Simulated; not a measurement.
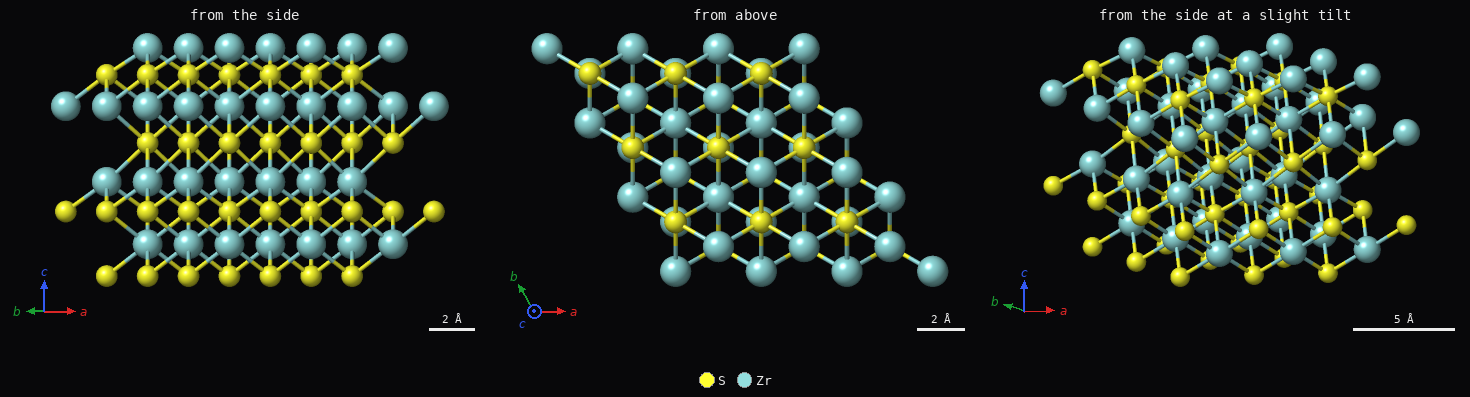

A ball-and-stick picture of a periodic slab, seen from the side, from above and from the side at a slight tilt. The surface normal points up in side views; the vacuum is left out. 3×3 cells are drawn in the plane, with atoms at the edges repeated.

The cell holds 4 Zr, 4 S. The slab was cut from bulk ZrS (Fm-3m).

**How is each face terminated?**

The top face ends in Zr, the bottom face in S. The faces differ, so the slab can carry a dipole.

**What is its extent along the surface normal?**

About 10 Å from the lowest to the highest atom.

**Give the sequence of planes from the top.**

Eight planes: Zr / S / Zr / S / Zr / S / Zr / S.

**Which lattice plane is parallel to the surface?**

(1 1 1).

Setup: unnamed code, DFT PBE, scalar-relativistic, plane waves, PAW; E_cut = 420 eV, the zone sampled with 12×12×1 points, Gaussian smearing of 0.1 eV, no spin polarisation.

**State the work functions.**

4.05 eV at the top and 5.43 eV at the bottom.

The structure was taken from a structure based on an entry of the Crystallography Open Database, from which, or from its relaxed cell, a slab was cut. The atoms were relaxed in a fixed cell with DFT PBE, scalar-relativistic, plane waves, PAW.

The PBE relaxation behind this (8 atoms in its input) took 3.1 min (wall time) on one thread of Intel Xeon Platinum 8259CL (Skylake/Cascade Lake), with a peak memory of 0.66 GiB. Command: `dft run input.yaml --threads 1 --pin off --max-ram 2560MiB --backend cpu --events-out ev --progress --plain --runs-dir out`. The host was shared, and the program was a development build.
